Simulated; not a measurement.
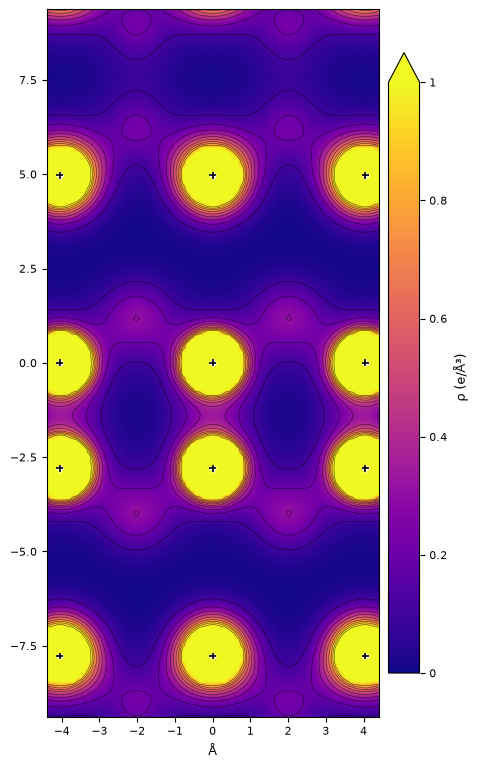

The valence electron density on a plane through atoms (crosses mark nuclei in the plane).

The calculation used an electronic-structure code, Kohn-Sham DFT of a periodic cell, PBE, built-in PAW.

Candidates:
A. InSe, a = 4.05 Å, b = 4.05 Å, c = 18.05 Å, α = 90.00°, β = 90.00°, γ = 120.00°. Space group P-6m2; a cell that goes back to a database of computed crystals (as listed there, or changed since), not necessarily the ambient phase.
B. Cu₂O, a = 4.17 Å, b = 4.17 Å, c = 4.17 Å, α = 90.00°, β = 90.00°, γ = 90.00°. Space group Pn-3m; computed pressure about 12 GPa in this cell.
C. NaGdSe₂, a = 4.20 Å, b = 4.20 Å, c = 20.87 Å, α = 90.00°, β = 90.00°, γ = 120.00°. Space group R-3m; a cell that goes back to a database of computed crystals (as listed there, or changed since), not necessarily the ambient phase; spin-polarised.

### Which candidate gave the map?

Candidate A: InSe on the (100) plane of the conventional cell, which holds In and Se. In–In (2.79 Å): the density is about 0.34 e/Å³ at the midpoint.

Run times: 3 timed runs behind this (PBE single point; inputs of 4 to 8 atoms) needed 3.9 to 34 s of wall time each, on 1 to 4 threads of AMD EPYC 7R43 (Zen 3) or Intel Xeon at 2.3 GHz. The hosts were shared, and the program was a development build.
